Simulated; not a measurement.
Take the following structure.

```cif
data_structure
_symmetry_space_group_name_H-M 'P 1'
_symmetry_Int_Tables_number 1
_cell_length_a 3.9294
_cell_length_b 4.3255
_cell_length_c 3.8886
_cell_angle_alpha 90.000
_cell_angle_beta 90.000
_cell_angle_gamma 90.000
_cell_volume 66.09
loop_
_atom_site_label
_atom_site_type_symbol
_atom_site_fract_x
_atom_site_fract_y
_atom_site_fract_z
_atom_site_occupancy
Ti1 Ti 0.00000 0.50000 0.50000 1
Si1 Si 0.50000 0.50000 0.00000 1
Ti2 Ti 0.50000 0.00000 0.50000 1
Si2 Si 0.00000 0.00000 0.00000 1
```

Q: What crystal do these data define?

A: This is TiSi. Space group Cmmm (No. 65), lattice base-centred orthorhombic. It has 4 atoms to the cell (2 Ti, 2 Si). Numbers of contacts at bonding distance: Ti 12 and Si 8.

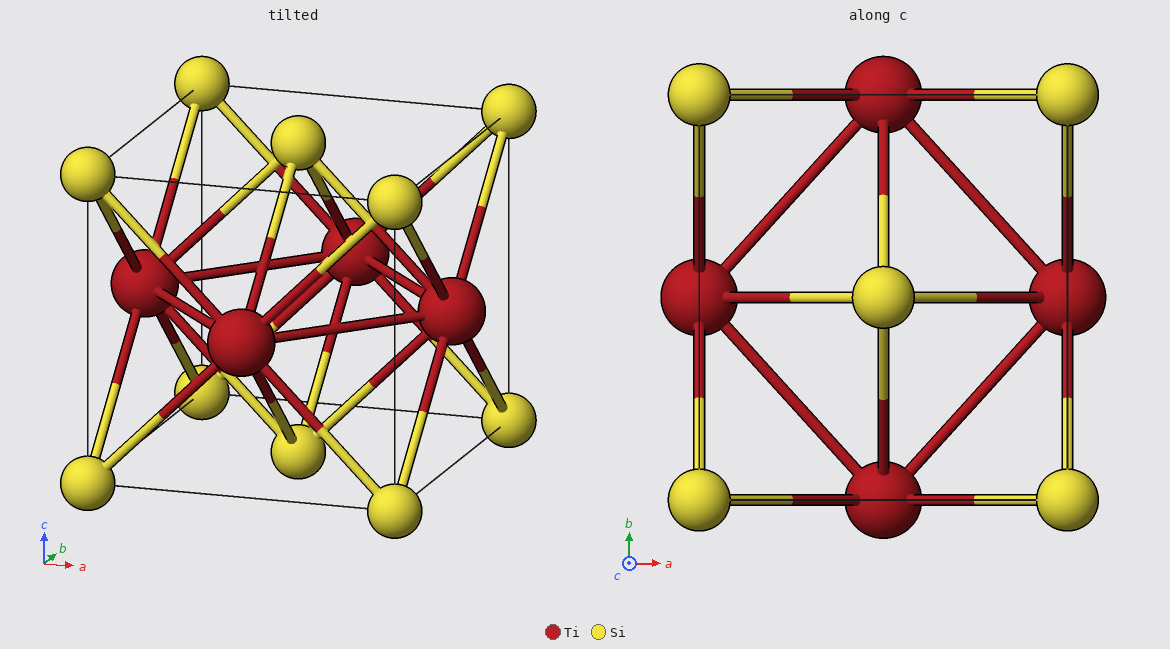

Structure drawing (ball-and-stick), viewed slightly off an axis and along the c axis. One conventional unit cell is framed, with atoms on its boundary repeated.

Provenance: a structure listed in the Materials Project. The cell was then strained or its atoms displaced on purpose. It was run through an electronic-structure code as a DFT input.

At this level of theory the cell isn't at rest (stretched, at -13 GPa), so its distances can differ from those at equilibrium, the more so the softer the solid.

Cost: the PBE single point behind this (2 atoms in its input) took 34 s on one thread (processor not recorded). Launch command: `dft run input.yaml --threads 1 --pin off --max-ram 1331MiB --backend cpu --events-out ev --progress --plain --runs-dir out`. The program was a development build.
